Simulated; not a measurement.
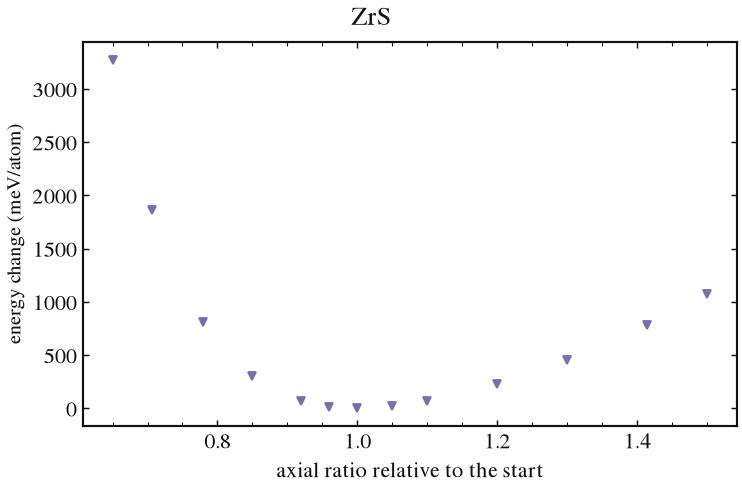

The figure shows the energy change against relative axial ratio for ZrS, space group Fm-3m (No. 225).

The given structure:
```yaml
crystal:
  lattice:
    - [0.00000, 2.62500, 2.62500]
    - [2.62500, 0.00000, 2.62500]
    - [2.62500, 2.62500, 0.00000]
  atoms:
    - { symbol: Zr, position: [0.00000, 0.00000, 0.00000] }
    - { symbol: S, position: [0.50000, 0.50000, 0.50000] }
```

Calculation: deformation of a crystal at fixed volume, lengths along the axis scaled against those across it, fractional coordinates fixed, by plane-wave density functional theory with PAW datasets, free energies less that of the undisturbed cell, pressure positive in compression; scalar-relativistic. Level: PBEsol, no spin polarisation.

wave cutoff 420 eV; k mesh 18×18×18; occupations Gaussian; smearing width 0.15 eV; k shift (0, 0, 0) (mesh steps); start as given; path tetragonal; axis direction (0, 0, 1) (Cartesian unit vector).

From this curve and the settings, what does the calculation give for the pressure at the same points?

The pressure goes from 68.5 GPa at relative axial ratio 0.650 to 37.4 GPa at 1.500, not monotonically, with a low of −6.4 GPa at 1.000, and changes sign near 0.89 and 1.15.

```tsv
axial ratio relative to the start	pressure (GPa)
0.650	68.5
0.707	45.6
0.780	19.3
0.850	4.1
0.920	-3.8
0.960	-5.8
1.000	-6.4
1.050	-5.6
1.100	-3.4
1.200	3.8
1.300	13.4
1.414	26.5
1.500	37.4
```

Keep in mind: reference crystal is not relaxed.

Timing: 13 of the runs behind this (PBEsol single point; inputs of 2 atoms) took 19 to 53 s of wall time each (median 38 s), on one thread of Intel Xeon at 2.5 GHz (Skylake/Cascade Lake). Launch command: `dft run input.yaml --threads 1 --pin off --max-ram 2560MiB --backend cpu --events-out ev --progress --plain --runs-dir out`. The hosts were shared, so the times are rough. The program was a development build.
